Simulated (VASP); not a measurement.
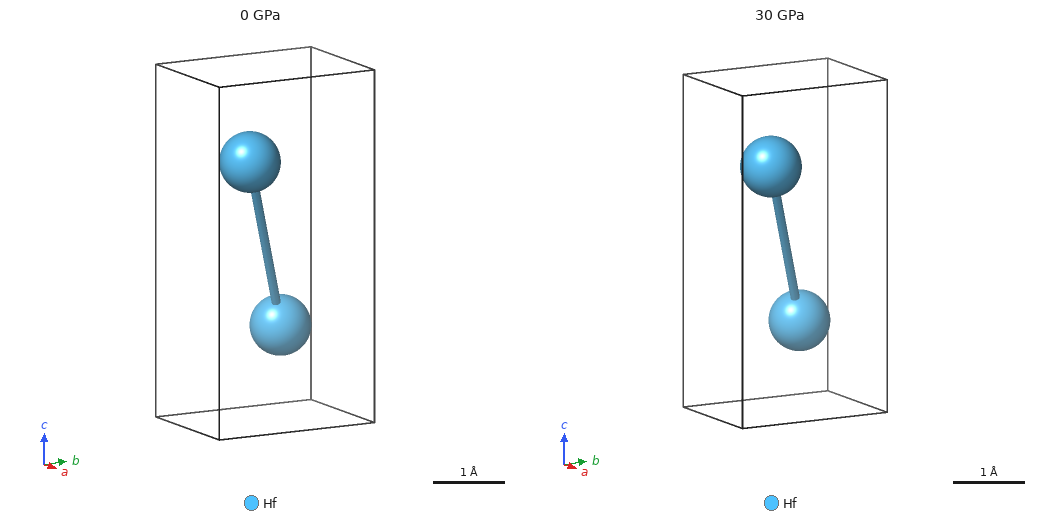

Hf, hexagonal close-packed (Mg type), space group P6₃/mmc (No. 194), relaxed (cell and atoms) under a series of hydrostatic pressures; the conventional cell is drawn at the lowest and the highest, to one scale (sticks follow a distance rule). The start was a structure as deposited in the Crystallography Open Database.

Alike in all runs: VASP 6.6.1; functional PBE; VASP's PAW PBE potentials, release 64 (Hf_pv); cutoff 600 eV; k mesh 10 × 10 × 5 on the run's cell of 2 atoms; occupations fermi-dirac, width 0.05 eV; no spin polarisation; no spin-orbit coupling.

| pressure (GPa) | volume (Å³/atom) | a (Å) | c (Å) |
| --- | --- | --- | --- |
| 0.0 | 22.417 | 3.202 | 5.049 |
| 2.0 | 22.017 | 3.182 | 5.022 |
| 5.0 | ? | ? | ? |
| 10.0 | 20.679 | 3.114 | 4.926 |
| 20.0 | 19.403 | 3.045 | 4.833 |
| 30.0 | 18.395 | 2.987 | 4.761 |

What equation of state do the given rows imply, and what volume does it predict for the missing row?

The fit gives V0 = 22.42 Å³/atom, B0 = 108 GPa and B0′ = 3.5, which puts the volume at 5.0 GPa at 21.47 Å³/atom. The run gave volume 21.466 Å³/atom; a 3.154 Å; c 4.984 Å.

Which axis yields most up to 30 GPa?

The a axis: a −6.7 %, c −5.7 %, against −17.9 % in volume.

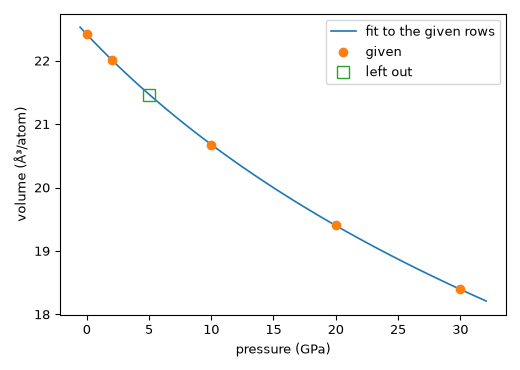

Volume against pressure, with the fit. The structure was kept in its own symmetry, so a change to another phase within this range wouldn't be seen.

Caveat: spin-orbit coupling is left out, which matters for Hf, if less for volumes and forces than for levels.

Time and hardware: 6 timed runs behind this (PBE cell relaxation; inputs of 2 atoms) needed 1.9 to 4.5 min of wall time each (median 3.1 min), on one MPI rank of AMD EPYC 7R43 (Zen 3). Launch command: `mpirun -np 1 vasp_std > vasp.out`. The hosts were shared, so the times are rough.
